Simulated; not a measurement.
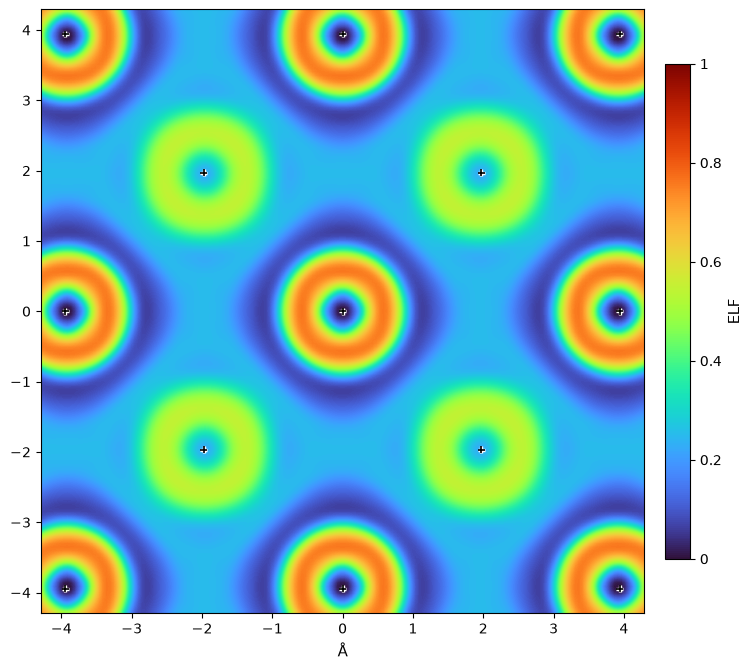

The ELF on a plane through atoms (crosses mark nuclei in the plane).

The calculation used an electronic-structure code, DFT PBEsol, scalar-relativistic, plane waves, PAW.

Candidates:
A. ScPd₃, a = 3.94 Å, b = 3.94 Å, c = 3.94 Å, α = 90.00°, β = 90.00°, γ = 90.00°. Space group Pm-3m; computed without spin polarisation.
B. Ta₂N, a = 5.21 Å, b = 5.21 Å, c = 4.87 Å, α = 90.00°, β = 90.00°, γ = 120.00°. Space group P-31m; a structure from a database of computed crystals, not necessarily the ambient phase; changed on purpose from its base cell (volume × 0.97, shape and atoms relaxed); computed pressure about 10 GPa in this cell; computed without spin polarisation.
C. MgBr₂, a = 6.60 Å, b = 3.81 Å, c = 6.26 Å, α = 90.00°, β = 90.00°, γ = 90.00°. Space group P1; changed on purpose from its base cell (all Br atoms moved +0.037 Å, as atom 2 along Cartesian [1 1 1]); not relaxed (largest force 0.5 eV/Å).

**Which candidate gave the map?**

Candidate A: ScPd₃ on the (100) plane of the conventional cell, which holds Sc and Pd. Sc–Pd (2.79 Å): the ELF is about 0.20 at the midpoint; no localised pair shows between them.

Wall time of the runs: PBEsol single point (3 atoms), 15 s on one thread of Arm Neoverse V1; PBEsol cell relaxation (4 atoms), 39 s on one thread of Arm Neoverse V2; PBEsol fixed-volume relaxation (9 atoms), 2.3 min on 2 threads of Arm Neoverse V1. The times give a sense of scale, and aren't a controlled comparison. The hosts were shared, and the program was a development build.
